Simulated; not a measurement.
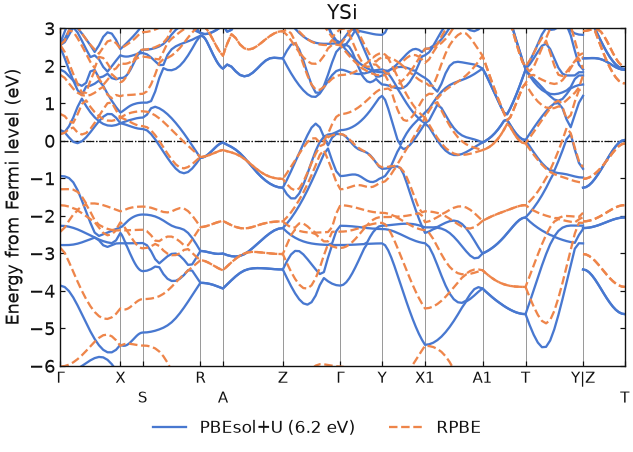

Band structures of YSi, space group Cmcm, 4 atoms in the primitive cell (a = 5.70 Å, b = 5.70 Å, c = 3.83 Å, α = 90.00°, β = 90.00°, γ = 135.84°), by two methods on the same cell. Each is counted from its own Fermi level.

> What changes from one method to the other?

Both give a metal. Levels within 1 eV of the Fermi level differ by 0.14 eV on average and by 0.80 eV at most (between Y and X1). Filled levels 1 to 5 eV under it lie 0.50 eV deeper on average in PBEsol+U (6.2 eV) than in RPBE.

Settings. PBEsol+U (6.2 eV): Y d U = 6.2 eV, built-in PAW, no spin polarisation, no spin-orbit coupling, 7×7×7 k mesh, 420 eV cutoff, Fermi-Dirac smearing of 0.05 eV. RPBE: built-in PAW, no spin polarisation, no spin-orbit coupling, 7×7×7 k mesh, 420 eV cutoff, Fermi-Dirac smearing of 0.05 eV.

In reduced coordinates of the cell that was run, X is (0.291, 0.291, 0), S is (0, 0.5, 0), R is (0, 0.5, 0.5), A is (0.291, 0.291, 0.5), Z is (0, 0, 0.5), Y is (−0.5, 0.5, 0), X1 is (−0.291, 0.709, 0), A1 is (−0.291, 0.709, 0.5) and T is (−0.5, 0.5, 0.5). The cell is at 2 GPa in RPBE and 6 GPa in PBEsol+U (6.2 eV). The PAW data sets were made with another functional. The cell is a database's computed one.

Wall time of the runs with 4 atoms in the input: RPBE band structure, 13 s on 2 threads of Arm Neoverse N1; PBEsol+U band structure, 24 s on 2 threads of Intel Xeon at 2.5 GHz (Skylake/Cascade Lake). This isn't a like-for-like benchmark. The hosts were shared, so the times are rough. The program was a development build.
